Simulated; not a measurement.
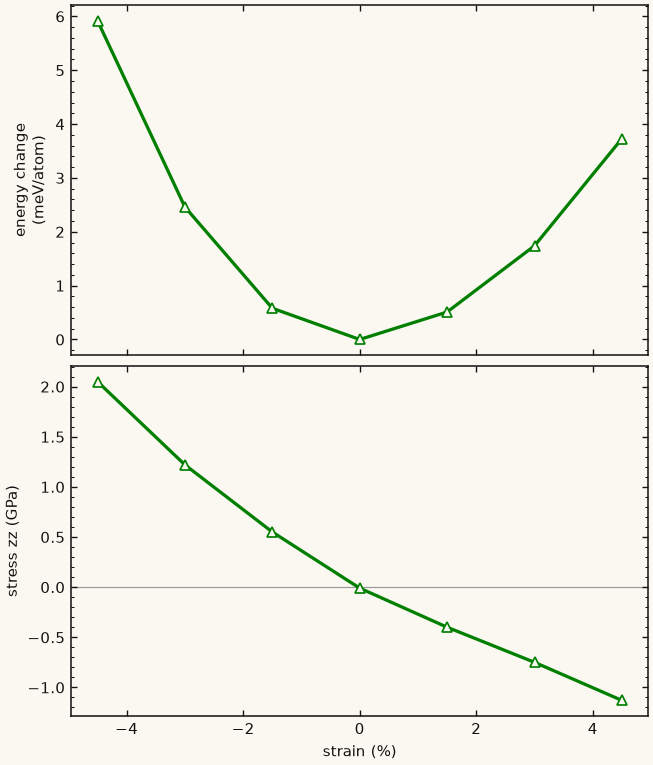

The figure shows the energy change and stress zz against strain for Mg, space group Im-3m (No. 229).

Starting cell:
```
CELL_PARAMETERS angstrom
3.57971 0.00000 0.00000
0.00000 3.57971 0.00000
0.00000 0.00000 3.57971
ATOMIC_POSITIONS crystal
Mg 0.00000 0.00000 0.00000
Mg 0.50000 0.50000 0.50000
```

Computed with an electronic-structure code: energy, stress and cell of a relaxed crystal along a series of strains, atoms and what the cell freedom names relaxed within the symmetry; stress is positive in compression; plane waves with PAW datasets, Γ-centred k mesh; energies extrapolated to zero smearing. Level: PBE, no spin polarisation.

- wave cutoff: 420 eV
- k mesh: 14×14×14
- occupations: Gaussian
- smearing width: 0.1 eV
- strain kind: stretch along c with a and b held
- cell freedom: cell held, only c stretched

Does the undistorted structure sit at the bottom of the curve?

Answer. Yes: the energy rises on both sides of the starting structure, which is therefore a minimum along this path.

What does the stress zz do across the range?

Answer. It falls from 2.05 GPa at strain −4.5 % to −1.13 GPa at 4.5 %, and changes sign near 0.0 %.

Is there a gap?

Answer. No, the levels on the k mesh show a metal at every point.

Timing: 7 timed runs behind this (PBE single point; inputs of 2 atoms) took 6.9 to 16 s of wall time each (median 12 s), on one thread of Arm Neoverse N1. Launch command: `dft run input.yaml --threads 1 --pin off --max-ram 1331MiB --backend cpu --events-out ev --progress --plain --runs-dir out`. The hosts were shared, so the times are rough. The program was a development build.
